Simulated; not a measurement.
System: AlCu₃, space group Pm-3m (No. 221).

The given structure:
```xyz
4
Lattice="3.6324 0.0000 0.0000 0.0000 3.6324 0.0000 0.0000 0.0000 3.6324" Properties=species:S:1:pos:R:3 pbc="T T T"
Al    0.0000    0.0000    0.0000
Cu    1.8162    1.8162    0.0000
Cu    1.8162    0.0000    1.8162
Cu    0.0000    1.8162    1.8162
```

Input of one of the runs behind the figure:
```
crystal:
  lattice:
    - [3.6324203562, 0.0, 0.0]
    - [0.0, 3.6324203562, 0.0]
    - [0.0, 0.0, 3.6324203562]
  atoms:
    - { symbol: Al, position: [0.0, 0.0, 0.0] }
    - { symbol: Cu, position: [0.5, 0.5, 0.0] }
    - { symbol: Cu, position: [0.5, 0.0, 0.5] }
    - { symbol: Cu, position: [0.0, 0.5, 0.5] }
basis:
  ecutwfc: 420
kpoints:
  mp_grid: { grid: [12, 12, 12] }
hamiltonian:
  xc: pbesol
scf:
  occupations: { method: fermi_dirac, width: 0.15 }
output:
  eigenvalues: true
phonons:
  method: dfpt
  eigenvectors: true
  qmesh: [2, 2, 2]
  temperatures: { t_max: 1000, t_step: 100 }
  qpath:
    path:
      - [[0.0, 0.0, 0.0], [0.0, 0.5, 0.0], [0.5, 0.5, 0.0], [0.0, 0.0, 0.0], [0.5, 0.5, 0.5], [0.0, 0.5, 0.0]]
      - [[0.5, 0.5, 0.5], [0.5, 0.5, 0.0]]
    npoints: 8
```

Command:
```bash
dft run input.yaml --threads 2 --pin off --max-ram 6144MiB --backend cpu --events-out ev --progress --plain --runs-dir out
```

How it was computed, with an electronic-structure code: mode Grüneisen parameters, minus d ln(frequency) over d ln(volume), from cells at 0.98 and 1.02 times the rest volume with shape and atoms relaxed, modes matched by rank; plane waves with PAW datasets, Γ-centred k mesh. Level: PBEsol, no spin polarisation.

```tsv
setting	value
wave cutoff	420 eV
k mesh	12×12×12
occupations	Fermi–Dirac
smearing width	0.15 eV
phonon method	linear response
q mesh	2×2×2
```

Predict the mode Grüneisen parameters against frequency.

They run from 1.45 to 2.48; none is negative, so every mode shown stiffens under compression.

| at | frequency (cm⁻¹) | γ |
| --- | --- | --- |
| (0 0 0) | 164.9 | 2.18 |
| (0 0 0) | 164.9 | 2.18 |
| (0 0 0) | 164.9 | 2.18 |
| (0 0 0) | 198.6 | 2.15 |
| (0 0 0) | 198.6 | 2.15 |
| (0 0 0) | 198.6 | 2.15 |
| (0 0 0) | 303.2 | 1.99 |
| (0 0 0) | 303.2 | 1.99 |
| (0 0 0) | 303.2 | 1.99 |
| (0 0 −0.5) | 126.6 | 1.96 |
| (0 0 −0.5) | 126.6 | 1.96 |
| (0 0 −0.5) | 140.2 | 2.11 |
| (0 0 −0.5) | 140.2 | 2.11 |
| (0 0 −0.5) | 155.4 | 2.13 |
| (0 0 −0.5) | 162.8 | 2.30 |
| (0 0 −0.5) | 182.6 | 2.07 |
| (0 0 −0.5) | 199.0 | 2.40 |
| (0 0 −0.5) | 199.0 | 2.40 |
| (0 0 −0.5) | 286.1 | 1.96 |
| (0 0 −0.5) | 286.1 | 1.96 |
| (0 0 −0.5) | 293.8 | 1.80 |
| (0 −0.5 −0.5) | 116.1 | 1.86 |
| (0 −0.5 −0.5) | 126.9 | 1.52 |
| (0 −0.5 −0.5) | 134.5 | 1.77 |
| (0 −0.5 −0.5) | 134.5 | 1.77 |
| (0 −0.5 −0.5) | 159.1 | 2.38 |
| (0 −0.5 −0.5) | 159.1 | 2.38 |
| (0 −0.5 −0.5) | 160.2 | 2.48 |
| (0 −0.5 −0.5) | 208.9 | 2.38 |
| (0 −0.5 −0.5) | 210.5 | 2.25 |
| (0 −0.5 −0.5) | 277.6 | 1.90 |
| (0 −0.5 −0.5) | 301.4 | 1.91 |
| (0 −0.5 −0.5) | 301.4 | 1.91 |
| (−0.5 −0.5 −0.5) | 114.4 | 1.75 |
| (−0.5 −0.5 −0.5) | 114.4 | 1.75 |
| (−0.5 −0.5 −0.5) | 128.5 | 1.45 |
| (−0.5 −0.5 −0.5) | 128.5 | 1.45 |
| (−0.5 −0.5 −0.5) | 128.5 | 1.45 |
| (−0.5 −0.5 −0.5) | 138.4 | 1.75 |
| (−0.5 −0.5 −0.5) | 138.4 | 1.75 |
| (−0.5 −0.5 −0.5) | 138.4 | 1.75 |
| (−0.5 −0.5 −0.5) | 243.0 | 2.41 |
| (−0.5 −0.5 −0.5) | 314.3 | 2.03 |
| (−0.5 −0.5 −0.5) | 314.3 | 2.03 |
| (−0.5 −0.5 −0.5) | 314.3 | 2.03 |

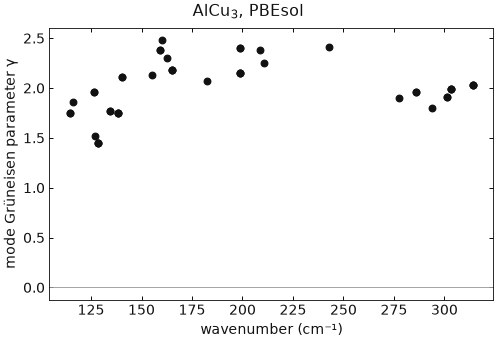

Note: levels loosely converged; metal sensitive to the k mesh.

Wall-clock times, where recorded: PBEsol single point (2 runs, 4 atoms), 4.3 to 5.8 s each; PBEsol phonon run (3 runs), 12 to 13 min each. They ran on 2 threads of Arm Neoverse V1. This isn't a like-for-like benchmark. The hosts were shared, and the program was a development build.
